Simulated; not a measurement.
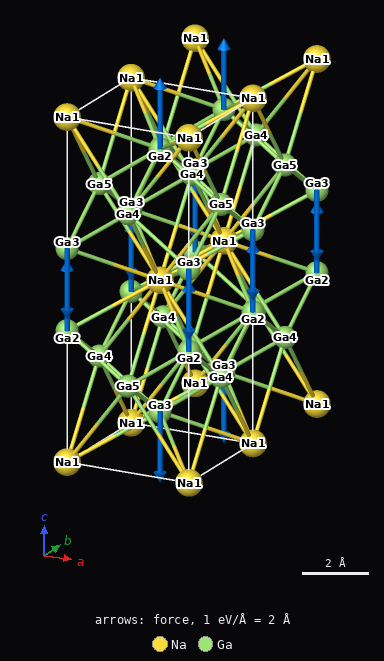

Starting geometry of crystalline NaGa₄ (set up in I4/mmm) (coarse preliminary run) with the computed forces as blue arrows. The picture is a ball-and-stick view of the conventional cell (2 times the calculation's cell), repeated 1 × 2 × 1 with one cell outlined, seen from a free direction. Lengths and directions refer to the drawn axes.

Theory: DFT r2SCAN, scalar-relativistic, plane waves, PAW. Settings: plane-wave cutoff 500 eV; k-point mesh 6 × 6 × 6; occupations gaussian; smearing width 0.1 eV; no spin polarisation; cell and atoms relaxed; force threshold 0.05 eV/Å; at most 70 steps.

Question: Is this structure relaxed? If not, where do the atoms go?

Answer: It isn't relaxed: the largest force vector, on Ga atoms, is 1.15 eV/Å. The atoms end up moving mostly along the starting forces (cosine between the two patterns 1.00). After 2 accepted moves (3 points after the start) the energy has fallen by 25.2 meV per atom. The largest force component goes from 1.2 to 0.03 eV/Å. The pressure goes from 0.22 to −0.06 GPa. The SCF was repeated once at an unchanged geometry on a basis and grid sized afresh for the cell, which shifted the energy by 0.1 meV per atom at most. The largest moves relative to the cell, 0.089 Å, are those of Ga2 and Ga3. Ga3 goes along −c. Na stays in place. The volume changes by −1.4 %, with a = b 4.223 → 4.220 Å (−0.1 %), c 11.190 → 11.057 Å (−1.2 %). Near-neighbour distances that change, for instance: Ga2–Ga3 2.663 → 2.453 Å, Na1–Ga2 3.270 → 3.226 Å, Ga2–Ga4 2.570 → 2.611 Å, Na1–Ga4 3.505 → 3.477 Å. The space group stays I4/mmm (No. 139). The run took 27 s on 2 threads of Arm Neoverse V2 (shared host), peak memory 0.64 GiB.
